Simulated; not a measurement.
# A series of single points on Ti$_{3}$Nb

System: Ti$_{3}$Nb (Pm-3m, 4 atoms in the cell).
Method: Kohn-Sham DFT of a periodic cell, LDA, built-in PAW, no spin polarisation.

The 7 runs differ only in the geometry, by an even scaling of the cell at fixed fractional positions. The structure derives from a Materials Project entry.

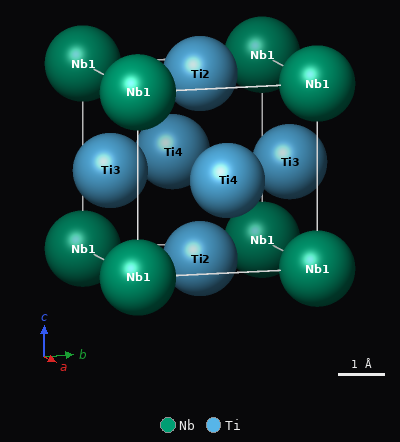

Figure 1. The structure of run 4 (spheres-only view of the cell of the calculation, seen slightly off an axis; atoms are numbered from 1 in the order of the input). An atom can appear more than once, as a periodic image.

**Input of run 4**
```yaml
crystal:
  lattice:
    - [4.133433, 0.0, 0.0]
    - [0.0, 4.133433, 0.0]
    - [0.0, 0.0, 4.133433]
  atoms:
    - { symbol: Nb, position: [0.0, 0.0, 0.0] }
    - { symbol: Ti, position: [0.5, 0.5, 0.0] }
    - { symbol: Ti, position: [0.5, 0.0, 0.5] }
    - { symbol: Ti, position: [0.0, 0.5, 0.5] }
hamiltonian:
  xc: lda
  pseudopotentials: { kind: paw }
kpoints:
  mp_grid: { grid: [7, 7, 7] }
scf:
  occupations: { method: fermi_dirac, width: 0.05 }
output:
  forces: true
  stress: true
  eigenvalues: true
```

Command:
```bash
dft run input.yaml --threads 2 --pin off --max-ram 5632MiB --backend cpu --events-out ev --progress --plain --runs-dir out
```

Run 2 differs from it as follows:
```diff
-    - [4.133433, 0.0, 0.0]
-    - [0.0, 4.133433, 0.0]
-    - [0.0, 0.0, 4.133433]
+    - [4.0775689492, 0.0, 0.0]
+    - [0.0, 4.0775689492, 0.0]
+    - [0.0, 0.0, 4.0775689492]
```

**Results, with one run withheld**

| run | volume per atom (Å³) | free energy per atom, from the lowest run given (meV) | pressure (GPa) |
| --- | --- | --- | --- |
| 1 | 16.596 | 0.00 | −1.97 |
| 2 | 16.949 | ? | ? |
| 3 | 17.302 | 20.23 | −7.04 |
| 4 | 17.655 | 38.18 | −9.21 |
| 5 | 18.008 | 60.70 | −11.19 |
| 6 | 18.361 | 87.35 | −12.97 |
| 7 | 18.715 | 117.74 | −14.59 |

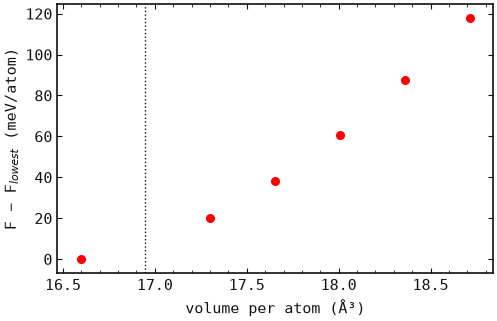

Figure 2. Free energy per atom of the runs given; the dotted line marks run 2.

Fit the runs given and predict run 2.

A cubic polynomial in V^(−2/3) (the Birch–Murnaghan form), fitted to the 6 runs given, misses them by at most 0.02 meV per atom. With x = V^(−2/3) − 0.14696 Å⁻², it reads F = 43.828 − 11051 x + 6.7661e+05 x² − 2.8303e+05 x³ (meV per atom). At run 2 it gives 7.31 meV per atom, and the run itself gives 7.33. The slope of the fit gives a pressure −dF/dV of −4.63 GPa there, and the run prints −4.63 GPa. The fit has no minimum inside this range.

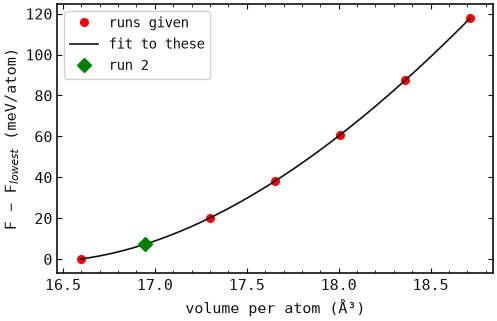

Figure 3. The fit and the withheld run.

**Output, shortened to warnings, some set-up lines, iterations and results (run 2)**
```
Basis set: ecut = 420 eV, 1357 PW (Γ)
Symmetry: 48 space group operations
k-points: 20 of 343
Initial density: superposition of atomic densities (neutral atoms: chi_scale 0, normalization atom), corrected by the library's trained network
[...]
SCF iter   1: F=—  HF=-11793.154106 eV  |F-HF|=—  |Δ(HF+E_count)|=         —  Δρ=8.17e-3  dr2=6.53e-2  ethr=1.77e-3  ⟨swp⟩=4.2  Hψ=2297  notcnv=0
SCF iter   2: F=—  HF=-11793.145629 eV  |F-HF|=—  |Δ(HF+E_count)|=   8.48e-3  Δρ=4.22e-3  dr2=1.43e-2  ethr=1.33e-4  ⟨swp⟩=1.2  Hψ=765  notcnv=0
SCF iter   3: F=—  HF=-11793.143467 eV  |F-HF|=—  |Δ(HF+E_count)|=   2.16e-3  Δρ=6.34e-4  dr2=2.57e-4  ethr=2.92e-5  ⟨swp⟩=2.0  Hψ=725  notcnv=0
SCF iter   4: F=—  HF=-11793.143406 eV  |F-HF|=—  |Δ(HF+E_count)|=   6.08e-5  Δρ=1.25e-4  dr2=1.64e-5  ethr=5.25e-7  ⟨swp⟩=2.1  Hψ=796  notcnv=0
SCF iter   5: F=—  HF=-11793.143396 eV  |F-HF|=—  |Δ(HF+E_count)|=   1.05e-5  Δρ=3.86e-5  dr2=8.71e-7  ethr=3.35e-8  ⟨swp⟩=2.5  Hψ=984  notcnv=0
SCF iter   6: F=—  HF=-11793.143395 eV  |F-HF|=—  |Δ(HF+E_count)|=   3.57e-7  Δρ=1.28e-5  dr2=1.88e-7  ethr=2.04e-10  ⟨swp⟩=6.0  Hψ=2270  notcnv=0
SCF iter   7: F=-11793.143395 eV  HF=-11793.143395 eV  |F-HF|=9.52e-9  |Δ(HF+E_count)|=   2.05e-8  Δρ=3.19e-6  dr2=1.19e-8  ethr=2.04e-10  ⟨swp⟩=3.8  Hψ=1730  notcnv=0
SCF 1 converged in 7 iterations: F = -11793.143395 eV  dr2 = 1.19e-8
SCF converged after 7 iterations
Free energy (F): -11793.143395 eV
Harris-Foulkes:  -11793.143395 eV  (|F-HF|=9.52e-9)
Internal energy: -11793.094227 eV  (E = F + TS)
E sigma→0 (E₀):  -11793.118811 eV
Entropy (-TS):   -0.049168 eV (-12.292 meV/atom)
Fermi energy:    14.806865 eV
--- Per-component energies (eV) ---
  E_band       = -517.255255
  E_kinetic    = 1215.356310
  E_local      = -3073.722609  (includes V_loc(G=0)·N_el)
  E_nonlocal   = 161.327498
  E_hartree    = 1192.385316
  E_xc         = -464.956243
  E_vxc        = -578.266062  (∫ρ·V_xc dr)
  E_paw        = -5962.543933  (= ΣΔE_a)
  E_vpaw       = -626.722072  (= ΣTr[D̂ρ^β])
  E_aug_tail   = 0.000294  (compensation charges beyond the density's cutoff)
  E_ewald      = -4862.344406
  E_core_change = 1.403545  (= ΣΔE_core)
  E_smearing   = -0.049168  (= −TS)
  E_closure    = -0.000000  (closes the sum)
  Σ components = -11793.143395   (vs F -11793.143395, Δ=0.00e0)
--- Forces (eV/Å), atoms counted from 1 ---
  atom   1  Nb     0.00000000     0.00000000     0.00000000
  atom   2  Ti     0.00000000     0.00000000    -0.00000000
  atom   3  Ti    -0.00000000    -0.00000000     0.00000000
  atom   4  Ti     0.00000000     0.00000000     0.00000000
  max |Σ_I F_I| component: 4.52e-29 eV/Å
--- Stress (GPa, compression-positive) ---
       -4.631367       0.000000       0.000000
        0.000000      -4.631367       0.000000
        0.000000       0.000000      -4.631367
  P = ⅓ Tr σ = -4.6314 GPa (-46.314 kbar)
```

Cost: 7 timed runs behind this (LDA single point; inputs of 4 atoms) took 1.5 to 2.1 s of wall time each (median 1.6 s), on 2 threads of Intel Xeon Platinum 8375C (Ice Lake). The hosts were shared with other jobs. The program was a development build.
